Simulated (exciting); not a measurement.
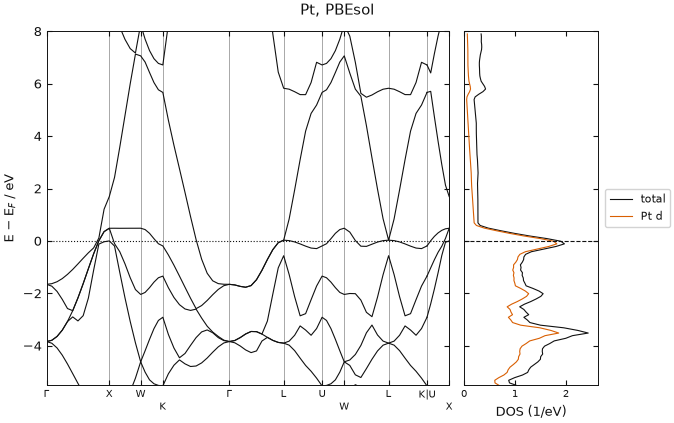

Band structure and density of states. Energies are counted from the Fermi level. The partial curves are projected inside the muffin-tin spheres; the rest of the total lies in parts that aren't drawn and between the spheres.

### What lattice type does the k path imply?

A face-centred cubic lattice: the path Γ–X–W–K–Γ–L–U–W–L–K|U–X runs through the special points of its Brillouin zone.

The exciting input:

```xml
<input>
  <title>Pt</title>
  <structure speciespath="./" tshift="false">
    <crystal scale="1">
      <basevect>0.000000000000 3.705563957779 3.705563957779</basevect>
      <basevect>3.705563957779 0.000000000000 3.705563957779</basevect>
      <basevect>3.705563957779 3.705563957779 0.000000000000</basevect>
    </crystal>
    <species speciesfile="Pt.xml" rmt="2.3">
      <atom coord="0.000000000000 0.000000000000 0.000000000000"/>
    </species>
  </structure>
  <groundstate do="fromscratch" ngridk="12 12 12" rgkmax="9" gmaxvr="14" lmaxapw="10" lmaxmat="10" lmaxvr="8" xctype="GGA_PBE_SOL" stype="Fermi Dirac" swidth="0.00183747" nempty="12" ValenceRelativity="iora*" epsengy="1e-05" epspot="1e-05" maxscl="60" outputlevel="normal"/>
  <properties>
    <bandstructure>
      <plot1d>
        <path steps="80">
          <point coord="0 0 0" label="G"/>
          <point coord="0.5 0 0.5" label="X"/>
          <point coord="0.5 0.25 0.75" label="W"/>
          <point coord="0.375 0.375 0.75" label="K"/>
          <point coord="0 0 0" label="G"/>
          <point coord="0.5 0.5 0.5" label="L"/>
          <point coord="0.625 0.25 0.625" label="U"/>
          <point coord="0.5 0.25 0.75" label="W"/>
          <point coord="0.5 0.5 0.5" label="L"/>
          <point coord="0.375 0.375 0.75" label="K" breakafter="true"/>
          <point coord="0.625 0.25 0.625" label="U"/>
          <point coord="0.5 0 0.5" label="X"/>
        </path>
      </plot1d>
    </bandstructure>
    <dos nwdos="300" winddos="-0.6 0.5" inttype="tetra" ngrdos="100" nsmdos="1" lmirep="true"/>
  </properties>
</input>
```

System: fcc Pt, space group Fm-3m (No. 225), 1 atom in the primitive cell.

Level of theory: PBEsol, all-electron LAPW+lo, shipped species files, valence relativity iora*, no spin polarisation, no spin-orbit coupling, 12×12×12 k mesh, Fermi-Dirac smearing of 0.05 eV; code exciting sodium.

### Is there a gap at the Fermi level?

A metal: bands cross the Fermi level along this path.

### What is the density of states at the Fermi level?

The density of states at the Fermi level is about 1.7 per eV and cell (mean within 0.25 eV).

Spin-orbit coupling is left out, which matters for Pt. Bands are joined in order of energy, so crossings between the computed points show as kinks or gaps.

The PBEsol band structure behind this took 47 s on one thread of Intel Xeon Platinum 8488C (Sapphire Rapids). Command: `OMP_NUM_THREADS=1 exciting_smp`. The host was shared with other jobs, which can slow a run.
